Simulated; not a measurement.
Input file:

```
crystal:
  lattice:
    - [3.6043048131, 0.0, 0.0]
    - [0.0, 3.6043048131, 0.0]
    - [0.0, 0.0, 5.2639671549]
  atoms:
    - { symbol: Hf, position: [0.4924369095, 0.5, 0.5] }
    - { symbol: Hf, position: [-0.0075630905, 0.0, 0.0] }
    - { symbol: O, position: [0.0011415256, 0.5, 0.6932521152] }
    - { symbol: O, position: [0.5011415256, 0.0, 0.8067478848] }
    - { symbol: O, position: [0.5832338039, 0.0, 0.3067478848] }
    - { symbol: O, position: [0.0832338039, 0.5, 0.1932521152] }
basis:
  ecutwfc: 420
kpoints:
  mp_grid: { grid: [6, 6, 4] }
hamiltonian:
  xc: pbe
scf:
  occupations: { method: gaussian, width: 0.05 }
output:
  forces: true
  stress: true
  eigenvalues: true
  write_density: true
  write_potential: true
  elf: true
  volumetric_format: npy
```

Launched as:

```sh
dft run input.yaml --threads 2 --pin off --max-ram 5120MiB --backend cpu --events-out ev --progress --plain --runs-dir out
```

Below, planes, directions and counts refer to the conventional cell (a = 3.60 Å, b = 5.26 Å, c = 3.60 Å, α = 90.00°, β = 90.00°, γ = 90.00°).

Space group Pmn2₁; a cell that goes back to a database of computed crystals (as listed there, or changed since), not necessarily the ambient phase; not relaxed (largest force 0.6 eV/Å).

Method: DFT PBE, scalar-relativistic, plane waves, PAW.

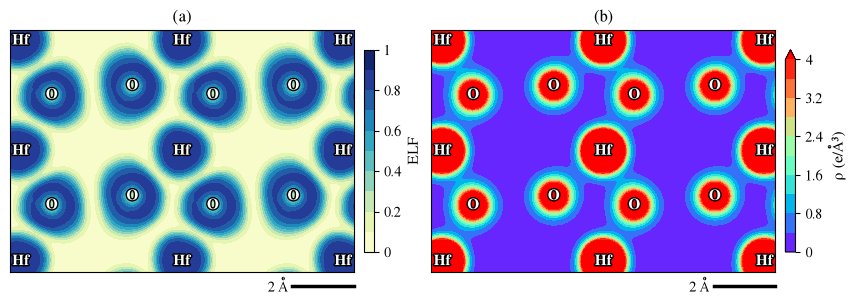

HfO$_{2}$. (a) electron localisation function; (b) valence electron density on the (100) plane of the conventional cell.

In a PAW calculation such maps are meaningful between the atoms, not at the nuclei.

Q: Read the bonding off the picture.

A: The section cuts through Hf and O sites. Hf–O (2.04 Å): ρ at the midpoint is about 0.87 e/Å³; the ELF peaks at about 0.85 in the valence shell of O, 0.6 Å from its nucleus, and drops to about 0.20 between the two atoms: no shared electron pair shows on this line. Hf–O (2.10 Å): the density is about 0.75 e/Å³ at the midpoint; the ELF peaks at about 0.85 in the valence shell of O, 0.6 Å from its nucleus, and drops to about 0.20 between the two atoms (no shared electron pair shows on this line). Hf–O (2.19 Å): ρ is about 0.58 e/Å³ halfway; the ELF peaks at about 0.85 in the valence shell of O, 0.6 Å from its nucleus, and drops to about 0.15 between the two atoms: no shared electron pair shows on this line. Between the atoms the lowest density in this plane is 0.02 e/Å³. The features right at Hf lie inside the PAW spheres, where the map follows smoothed inner orbitals and isn't to be read closely.

Q: Does the calculation give a band gap?

A: It is gapped, with a Kohn–Sham gap of 4.4 eV on the k-point mesh, an upper bound to the gap of this method.

Time and hardware: a run of the PBE single point behind this (6 atoms in its input) needed 9 s of wall time on 2 threads of Arm Neoverse V2, with a peak memory of 0.38 GiB. The host was shared, and the program was a development build.
